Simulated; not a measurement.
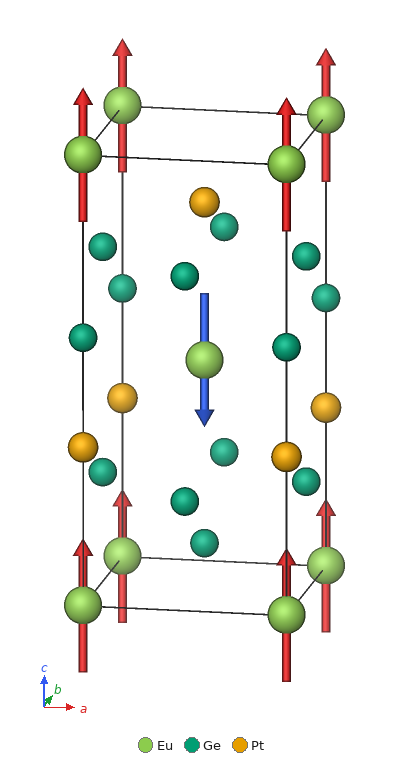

Spheres-only representation of a periodic structure, projected slightly off an axis. One cell (the run's own, in a reduced setting) is outlined, and atoms on its boundary appear in each equivalent place. Arrows are the site magnetic moments above 0.25 μB; longer means larger, and red and blue are up and down (without spin-orbit coupling the axis itself is arbitrary).

This is the state reached for EuGe$_{3}$Pt. Results below were computed with DFT PBE, scalar-relativistic, plane waves, PAW; the settings were a basis cut at 420 eV, k-points about 0.15 Å⁻¹ apart, Gaussian smearing of 0.05 eV, collinear spins.

> Classify the order and state the moments.

Antiferromagnetic (within this cell). Site moments: 1 Eu +6.8 μB and 1 Eu −6.8 μB. The net spin moment of the whole cell is 0.0 μB.

Starting structure: a measured structure from the Crystallography Open Database. Earlier steps of the study, as a rule a relaxation of our own, may have changed the cell and positions, so they can lie some per cent off the listed ones. A calculation with the program used it as input.

Run time: the PBE single point behind this (10 atoms in its input) took 1.7 min (wall time) on 4 threads of Arm Neoverse V1, with a peak memory of 1.8 GiB. Launch command: `dft run input.yaml --threads 4 --pin off --max-ram 7168MiB --backend cpu --events-out ev --progress --plain --runs-dir out`. The host was shared with other jobs. The program was a development build.
